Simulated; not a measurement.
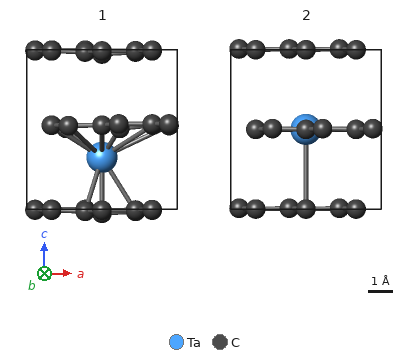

Two geometries of a defect cell of composition TaC$_{35}$ (cell charge +1), drawn at one scale. One is the start of a relaxation, the other its converged end. Style: ball-and-stick. Shown: the cell of the calculation (origin shifted), along the b axis.

The calculation used an electronic-structure code, DFT, PBE, plane-wave PAW, default files, scalar-relativistic. (plane-wave cutoff 420 eV; k-point mesh 3 × 3 × 3; occupations fermi dirac; smearing width 0.01 eV; no spin polarisation; atoms relaxed in a fixed cell; force threshold 0.03 eV/Å; at most 40 steps)

**Which of the two is the end point?**

Structure 1 is the relaxed one. The energy falls by 29.172 eV per cell of the calculation in 10 accepted moves (11 points after the start). Largest force component: 41 eV/Å at the start, 0.01 eV/Å at the end. The line search rejected the trial step at point 9 of the run, counted from 0. The atom that moves furthest is the Ta atom (1.19 Å along −c). Largest moves by element: Ta 1.19 Å, C 0.23 Å. The cell doesn't change. Near-neighbour distances that change, for instance: C–Ta 3.395 → 2.386 Å, C–Ta 3.651 → 2.713 Å, C–Ta 1.426 → 1.962 Å, C–Ta 2.470 → 2.844 Å. Bond angles that change, for instance: Ta–C–C 150.0° → 140.7°, Ta–C–C 119.9° → 114.3°, C–C–C 119.9° → 125.1°.

Limits of the set-up: the periodic images lie only 6.8 Å apart, so the values are limited by the cell's size; the cell is charged, on a uniform background, and energies carry no finite-size correction.

A run of the calculation behind this (36 atoms in its input) took 2.8 min of wall time on one thread of Intel Xeon 6975P-C (Granite Rapids). Launch command: `dft run input.yaml --threads 1 --pin off --max-ram 2560MiB --backend cpu --events-out ev --progress --plain --runs-dir out`. The host was shared with other jobs. The program was a development build.
